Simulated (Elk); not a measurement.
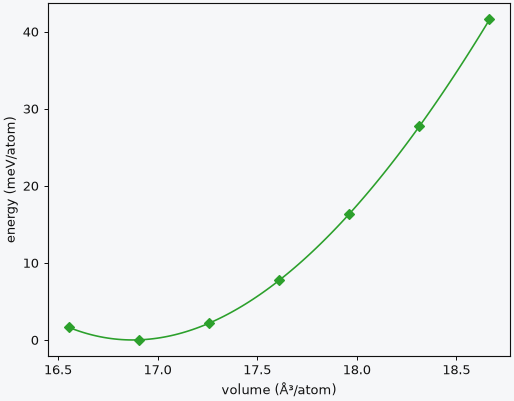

Plotted: energy against volume for MgS, space group Fm-3m (No. 225).

Cell as given: a = 3.679 Å, b = 3.679 Å, c = 3.679 Å, α = 60.00°, β = 60.00°, γ = 60.00°; 2 atoms.

Computed with Elk 11.2.3 (patched build): all-electron LAPW DFT, no spin polarisation; energies at scaled volumes of the given cell, shape and fractions fixed, counted from the fit's minimum, third-order Birch-Murnaghan fit. Level: LDA.

```json
{"setting": "k mesh", "value": "9×9×9"}
{"setting": "occupations", "value": "Fermi–Dirac"}
{"setting": "smearing width", "value": "0.05 eV"}
{"setting": "potentials", "value": "APW+lo converged"}
{"setting": "program settings", "value": "rgkmax 10"}
```

Give the values behind the plot as a table.

| volume (Å³/atom) | energy (meV/atom) |
| --- | --- |
| 16.55 | 1.64 |
| 16.91 | 0.01 |
| 17.26 | 2.17 |
| 17.61 | 7.73 |
| 17.96 | 16.35 |
| 18.31 | 27.73 |
| 18.67 | 41.59 |

The LDA equation of state behind this (2 atoms in its input) needed 1.9 min on 4 threads of AMD EPYC 7R13 (Zen 3). The command was `OMP_NUM_THREADS=4 elk`. The host was shared with other jobs.
